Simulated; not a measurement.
Al₂Ga₅As₇ (interface cell)

Input file:

```
crystal:
  lattice:
    - [3.9621891203, 0.0, 0.0]
    - [-1.9810945601, 3.4313564328, 0.0]
    - [0.0, 0.0, 20.6789481846]
  atoms:
    - { symbol: As, position: [1.0, 1.0, 0.0241791795] }
    - { symbol: Ga, position: [0.3333333333, 0.6666666667, 0.063290379] }
    - { symbol: As, position: [1.3333333333, 1.6666666667, 0.1806239774] }
    - { symbol: Ga, position: [0.6666666667, 1.3333333333, 0.2197351769] }
    - { symbol: As, position: [1.6666666667, 2.3333333333, 0.3370687753] }
    - { symbol: Ga, position: [1.0, 2.0, 0.3761799748] }
    - { symbol: As, position: [2.0, 3.0, 0.4935135732] }
    - { symbol: Ga, position: [1.3333333333, 2.6666666667, 0.5326247727] }
    - { symbol: As, position: [2.3333333333, 3.6666666667, 0.6499583711] }
    - { symbol: Ga, position: [1.6666666667, 3.3333333333, 0.6890695706] }
    - { symbol: Al, position: [1.6666666667, 3.3333333333, 0.8094818845] }
    - { symbol: As, position: [2.0000010234, 4.0000020467, 0.8492171497] }
    - { symbol: Al, position: [2.0000055976, 4.0000111952, 0.9670349051] }
    - { symbol: As, position: [2.3333399543, 4.6666799086, 1.0067701703] }
basis:
  ecutwfc: 420
kpoints:
  mp_grid: { grid: [9, 9, 2] }
hamiltonian:
  xc: lda
scf:
  occupations: { method: gaussian, width: 0.05 }
output:
  forces: true
  stress: true
  eigenvalues: true
  populations: true
  write_density: true
  write_potential: true
  elf: true
  volumetric_format: npy
relax:
  adjacent_minimum: "off"
  f_tol: 0.02
  max_steps: 70
  cell: { fix: [a, b, gamma, alpha, beta], stress_tol: 0.15 }
```

Command:

```sh
dft run input.yaml --threads 4 --pin off --max-ram 8192MiB --backend cpu --events-out ev --progress --plain --runs-dir out
```

The fields are those of the relaxed geometry.

Method: DFT LDA, scalar-relativistic, plane waves, PAW.

> What will maps of the valence pseudo-density and electron localisation function show?

Ga–As (2.42 Å): ρ at the midpoint is about 0.49 e/Å³; the ELF peaks at about 0.75 between the atoms.
Al–As (2.41 Å): ρ at the midpoint is about 0.5 e/Å³; the ELF peaks at about 0.90 in the valence shell of As, 1.5 Å from its nucleus, and is about 0.90 at the midpoint.
As–As (2.47 Å): ρ is about 0.52 e/Å³ halfway; the ELF peaks at about 0.75 between the atoms.
Al–Ga (2.49 Å): ρ is about 0.41 e/Å³ halfway; the ELF is about 0.85 at the midpoint.

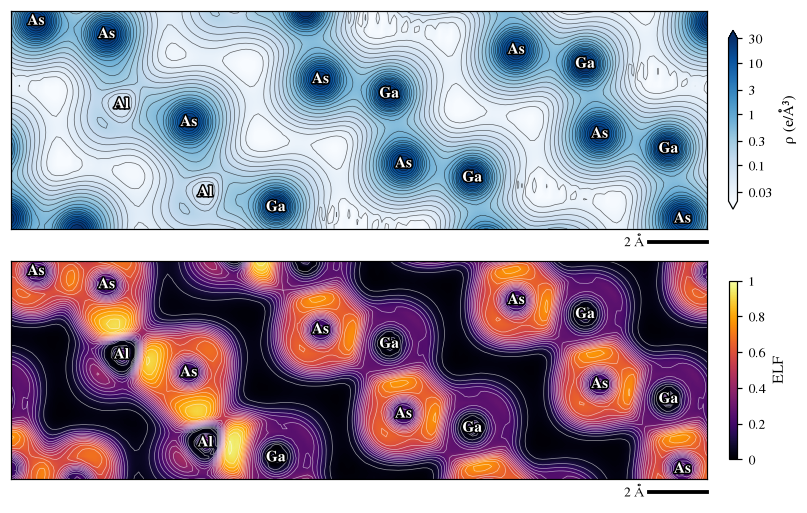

Computed valence pseudo-density and electron localisation function on the (111) plane of the calculation cell, in this order. 

Core electrons are frozen (PAW), and the valence fields are smoothed inside the atomic spheres.

The LDA cell relaxation behind this (14 atoms in its input) took 33 min (wall time) on 4 threads of Arm Neoverse V1, with a peak memory of 1.5 GiB. The host was shared, and the program was a development build.
